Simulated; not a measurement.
## Geometry relaxation of Sn32NO32 (part 1 of 4)

The run: geometry relaxation of Sn32NO32 (defect cell, 65 atoms in the cell). Method and program: DFT PBE, scalar-relativistic, plane waves, PAW, spin-polarised.

The structure derives from an entry of the Crystallography Open Database.

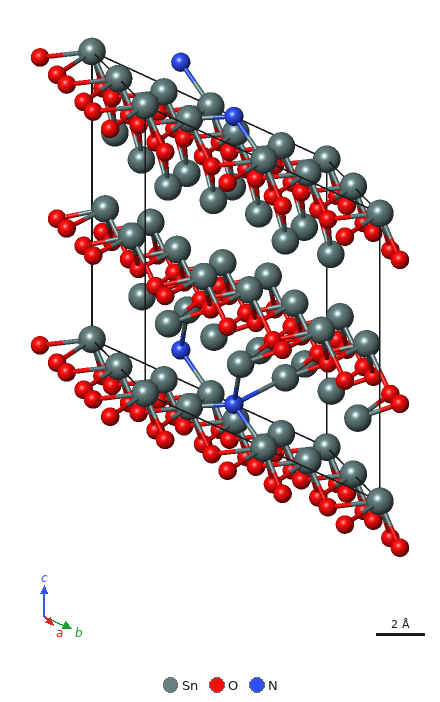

The structure as given in the input (ball-and-stick view of the cell of the calculation, seen slightly off an axis; bonded neighbours outside the cell are drawn too). An atom can appear more than once, as a periodic image.

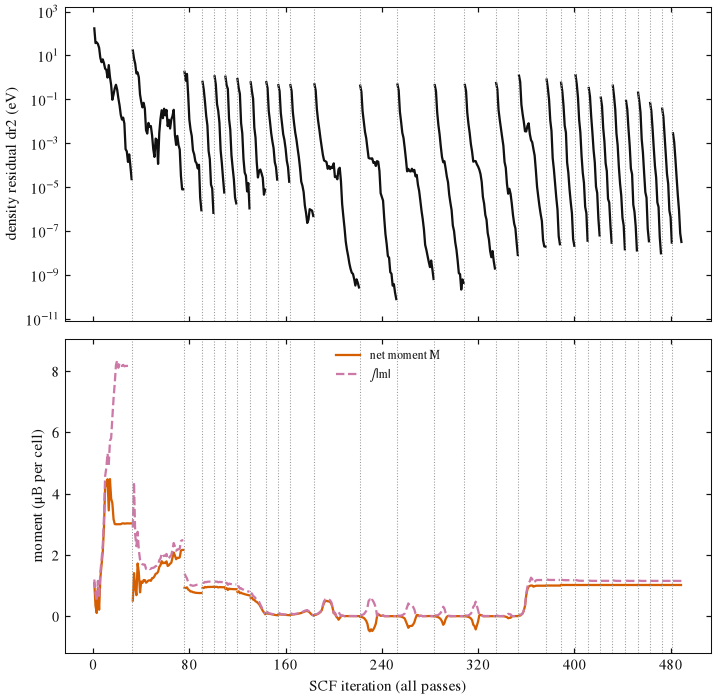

Convergence of the self-consistent field: density residual dr2 and magnetic moment against the SCF iteration. The dotted lines part the SCF passes of the relaxation: geometry steps, rejected trials and re-solves on a re-selected basis. The 29 passes take 8 to 43 iterations each, 489 in all. The net moment goes from 1.1 to 1.0 μB per cell, with excursions between −0.5 and 4.5 on the way.

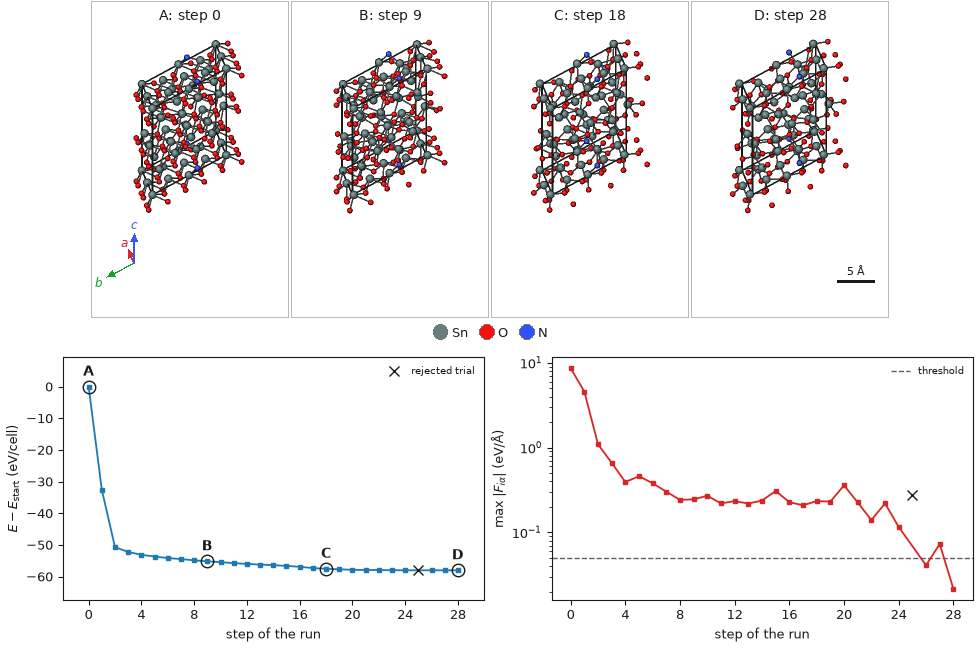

Frames of the relaxation (ball-and-stick view of the cell of the calculation, with bonded neighbours outside it, seen at an oblique angle) above the curves, on which the letters mark them (the first geometry is step 0 here and step 1 in the log).

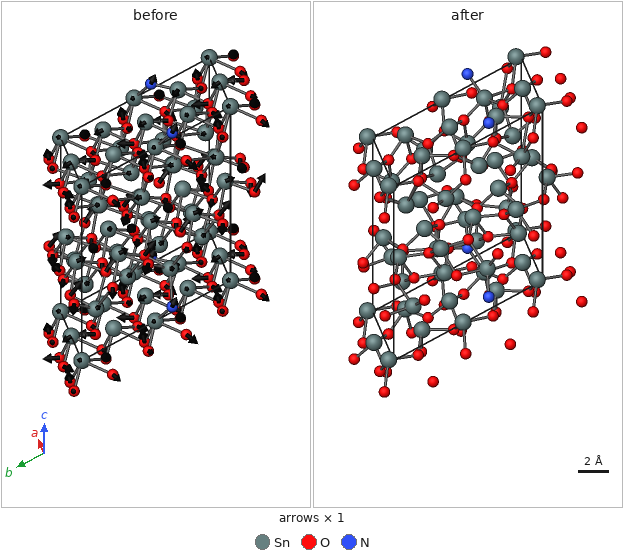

Before (left) and after (right) the relaxation, at one scale (ball-and-stick view of the cell of the calculation, with bonded neighbours outside it, seen at an oblique angle). The black arrows give the displacements, at true length. The atom that moves furthest is O37 (1.48 Å). Largest moves by element: O 1.48 Å, N 0.82 Å, Sn 0.79 Å. The cell doesn't change. Among the contacts that change: Sn18–O34 2.010 → 3.469 Å, Sn10–O50 2.527 → 3.759 Å, Sn19–O51 1.992 → 3.166 Å, Sn12–O39 2.527 → 3.684 Å. New bonds form: Sn17–O40 (2.77 → 2.11 Å), Sn18–O39 (2.76 → 2.07 Å), Sn19–O53 (2.77 → 2.10 Å), Sn20–O54 (2.77 → 2.11 Å). Bonds break: Sn17–O33 (1.99 → 3.05 Å), Sn18–O34 (2.01 → 3.47 Å), Sn19–O51 (1.99 → 3.17 Å), Sn20–O52 (1.99 → 3.01 Å). Among the angles that change: O41–Sn4–N65 66.4° → 139.6°, O43–Sn4–N65 165.2° → 118.8°, O57–Sn4–O64 109.5° → 148.6°. After 28 geometry steps the energy has fallen by 58.022 eV per cell of the calculation. Largest force component: 8.6 eV/Å at the start, 0.022 eV/Å at the end. The line search rejected the trial step at point 25 (counted from 0) and went back. (Atoms are counted from 1 in the order of the input.)

The input and output of the run follow.

## Input
```yaml
crystal:
  lattice:
    - [-10.0, 0.0, 0.0]
    - [0.0, -11.44, 0.0]
    - [0.0, 5.72, 11.12]
  atoms:
    - { symbol: Sn, position: [0.0, 0.0, 0.0] }
    - { symbol: Sn, position: [0.0004962004, 0.5056280217, 2.62112e-05], spin: 0.5 }
    - { symbol: Sn, position: [0.75, 0.75, 0.0] }
    - { symbol: Sn, position: [0.7472173877, 0.2456633045, -0.0009955617], spin: 0.5 }
    - { symbol: Sn, position: [0.5, 0.5, 0.0] }
    - { symbol: Sn, position: [0.5, 0.0, 0.0] }
    - { symbol: Sn, position: [0.25, 0.25, 0.0] }
    - { symbol: Sn, position: [0.25, 0.75, 0.0] }
    - { symbol: Sn, position: [0.0, 0.25, 0.5] }
    - { symbol: Sn, position: [0.0, 0.75, 0.5] }
    - { symbol: Sn, position: [0.75, 0.0, 0.5] }
    - { symbol: Sn, position: [0.75, 0.5, 0.5] }
    - { symbol: Sn, position: [0.5, 0.75, 0.5] }
    - { symbol: Sn, position: [0.5, 0.25, 0.5] }
    - { symbol: Sn, position: [0.25, 0.5, 0.5] }
    - { symbol: Sn, position: [0.25, 0.0, 0.5] }
    - { symbol: Sn, position: [0.75, 0.1565, 0.254] }
    - { symbol: Sn, position: [0.749845659, 0.6544108755, 0.2526602219] }
    - { symbol: Sn, position: [0.5, 0.9065, 0.254] }
    - { symbol: Sn, position: [0.5, 0.4065, 0.254] }
    - { symbol: Sn, position: [0.25, 0.6565, 0.254] }
    - { symbol: Sn, position: [0.25, 0.1565, 0.254] }
    - { symbol: Sn, position: [0.0027409095, 0.4060122088, 0.2542953454] }
    - { symbol: Sn, position: [0.0, 0.9065, 0.254] }
    - { symbol: Sn, position: [0.75, 0.3475, 0.754] }
    - { symbol: Sn, position: [0.75, 0.8475, 0.754] }
    - { symbol: Sn, position: [0.5, 0.0975, 0.754] }
    - { symbol: Sn, position: [0.5, 0.5975, 0.754] }
    - { symbol: Sn, position: [0.25, 0.8475, 0.754] }
    - { symbol: Sn, position: [0.25, 0.3475, 0.754] }
    - { symbol: Sn, position: [0.0, 0.5975, 0.754] }
    - { symbol: Sn, position: [0.0, 0.0975, 0.754] }
    - { symbol: O, position: [0.66, 0.315, 0.38] }
    - { symbol: O, position: [0.66, 0.815, 0.38] }
    - { symbol: O, position: [0.41, 0.065, 0.38] }
    - { symbol: O, position: [0.41, 0.565, 0.38] }
    - { symbol: O, position: [0.16, 0.815, 0.38] }
    - { symbol: O, position: [0.16, 0.315, 0.38] }
    - { symbol: O, position: [0.91, 0.565, 0.38] }
    - { symbol: O, position: [0.91, 0.065, 0.38] }
    - { symbol: O, position: [0.8458742191, 0.3193589205, 0.880024094], spin: 0.5 }
    - { symbol: O, position: [0.84, 0.815, 0.88] }
    - { symbol: O, position: [0.59, 0.065, 0.88] }
    - { symbol: O, position: [0.59, 0.565, 0.88] }
    - { symbol: O, position: [0.34, 0.815, 0.88] }
    - { symbol: O, position: [0.34, 0.315, 0.88] }
    - { symbol: O, position: [0.09, 0.565, 0.88] }
    - { symbol: O, position: [0.09, 0.065, 0.88] }
    - { symbol: O, position: [0.84, 0.315, 0.38] }
    - { symbol: O, position: [0.84, 0.815, 0.38] }
    - { symbol: O, position: [0.59, 0.065, 0.38] }
    - { symbol: O, position: [0.59, 0.565, 0.38] }
    - { symbol: O, position: [0.34, 0.815, 0.38] }
    - { symbol: O, position: [0.34, 0.315, 0.38] }
    - { symbol: O, position: [0.09, 0.565, 0.38] }
    - { symbol: O, position: [0.09, 0.065, 0.38] }
    - { symbol: O, position: [0.6598779022, 0.323601923, 0.8817409226] }
    - { symbol: O, position: [0.66, 0.815, 0.88] }
    - { symbol: O, position: [0.41, 0.065, 0.88] }
    - { symbol: O, position: [0.41, 0.565, 0.88] }
    - { symbol: O, position: [0.16, 0.815, 0.88] }
    - { symbol: O, position: [0.16, 0.315, 0.88] }
    - { symbol: O, position: [0.91, 0.565, 0.88] }
    - { symbol: O, position: [0.91, 0.065, 0.88] }
    - { symbol: "N", position: [0.8348953097, 0.4155615993, 0.0873707488], spin: 0.5 }
magnetization:
  spin_polarized: true
basis:
  ecutwfc: 420
  fft_grid_basis: typed
kpoints:
  mp_grid: { grid: [1, 1, 1] }
hamiltonian:
  xc: pbe
  pseudopotentials: { kind: paw }
scf:
  occupations: { method: gaussian, width: 0.05 }
output:
  forces: true
  stress: false
  eigenvalues: false
  bader: false
  write_density: false
  volumetric_format: npy
  populations: true
relax:
  adjacent_minimum: "off"
  max_steps: 30
  f_tol: 0.05
```

Launched with:
```bash
dft run input.yaml --threads 8 --pin off --max-ram 16384MiB --backend cpu --events-out ev --progress --plain --runs-dir out
```

## Log
```
settings of this run that can trade accuracy for cost: output.eigenvalues: false. Do not mix this run's numbers with those of runs without the same settings; the input reference describes each key
Engine: dft, aarch64-unknown-linux-gnu
Pseudopotentials: kind: paw
Pseudopotential: Sn, paw, valence charge 14, recommended cutoff 420 eV (normal), Sn.paw
Pseudopotential: O, paw, valence charge 6, recommended cutoff 420 eV (normal), O.paw
Pseudopotential: N, paw, valence charge 5, recommended cutoff 420 eV (normal), N.paw
Functional definition: PBE
  parameter kappa = 0.804
  parameter beta = 0.06672455060314922
  exchange = pbe_x(kappa = kappa, mu = beta*pi^2/3)
  correlation = pbe_c(beta = beta)
Crystal: 65 atoms, lattice volume = 1272.128 Å³
Basis set: ecut = 420 eV, 24819 PW (Γ), exchange–correlation on 144×160×180 points (8 copies of the dense FFT grid, shifted against one another)
Bands: 389, of which v1, the nominal top of the filled ones, is band 323 counted from 1 (322 counted from 0)
Symmetry: 1 space group operations
Space group: P1 (ITA 1), of the structure as read, at distance tolerance 1.1e-4 Å
Magnetic group: BNS 1.1 (UNI 1), of the structure as read, at distance tolerance 1.1e-4 Å
k-points: 1
Non-local potential: Sn, projectors of the file, l = 0: 2, l = 1: 2, l = 2: 2, l = 3: 2
Non-local potential: O, projectors of the file, l = 0: 2, l = 1: 2, l = 2: 1
Non-local potential: N, projectors of the file, l = 0: 2, l = 1: 2, l = 2: 1
PAW form: soft (Blöchl's): semilocal exchange-correlation on the pseudo side does not see the compensation charge
PAW one-centre angular grid: Sn, 590 points (default); XC on 64 Gauss nodes
PAW one-centre angular grid: O, 110 points (default); XC on 64 Gauss nodes
PAW one-centre angular grid: N, 110 points (default); XC on 64 Gauss nodes
Initial density: superposition of atomic densities (chi_scale 0.1, normalization cell, long waves kept (reshape's long-wave potential 0.40 eV rms))
Starting moments: Σ|m| = 2 μB on 4 of 65 sites
Initial wavefunctions: pseudopotential atomic-orbital guess
Functional: x = pbe(κ = 0.804, μ = 0.2195149727645171), c = pbe(β = 0.06672455060314922)
```

The run behind this (65 atoms in its input) needed 14 min of wall time on 8 threads of Arm Neoverse V1, with a peak memory of 3.5 GiB. The host was shared, so the time is rough. The program was a development build.
